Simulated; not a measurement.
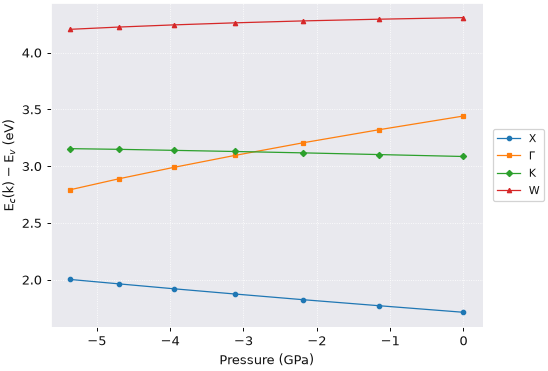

Lowest conduction level at each named k point, counted from the valence-band top at Γ.

System: rocksalt CaSe, space group Fm-3m, 2 atoms in the primitive cell. The cell is scaled uniformly. Computed with an electronic-structure code: LDA, all-electron LAPW, no spin polarisation, no spin-orbit coupling, 8×8×8 k mesh.

> How does each level move from −5.4 GPa to 0.0 GPa?

X falls by 0.29 eV, Γ rises by 0.65 eV, K falls by 0.07 eV and W rises by 0.10 eV.

> What are the pressure coefficients?

Straight lines through the points have slopes of −54 at X, +121 at Γ, −13 at K and +19 at W (meV per GPa).

> Which of these conduction levels is lowest, and does that change?

The lowest is the one at X, over the whole range, so among these points the gap stays indirect.

The values:
```csv
pressure,X (eV),Γ (eV),K (eV),W (eV),volume (Å³/atom)
−5.4 GPa,2.00,2.79,3.16,4.21,27.38
−4.7 GPa,1.96,2.89,3.15,4.23,26.86
−4.0 GPa,1.92,2.99,3.14,4.25,26.35
−3.1 GPa,1.88,3.09,3.13,4.26,25.83
−2.2 GPa,1.82,3.21,3.12,4.28,25.31
−1.2 GPa,1.77,3.32,3.10,4.29,24.80
0.0 GPa,1.71,3.44,3.09,4.31,24.28
```

Spin-orbit coupling is left out, which matters for Se. LDA, GGA and most meta-GGA functionals understate gaps.

Wall time of the runs with 2 atoms in the input: LDA single point (6 runs), 5.2 to 5.3 s each; LDA band structure, 8.8 s. They ran on one thread of Arm Neoverse V1. Each time covers all that its run computed. The hosts were shared with other jobs. The program was a development build.
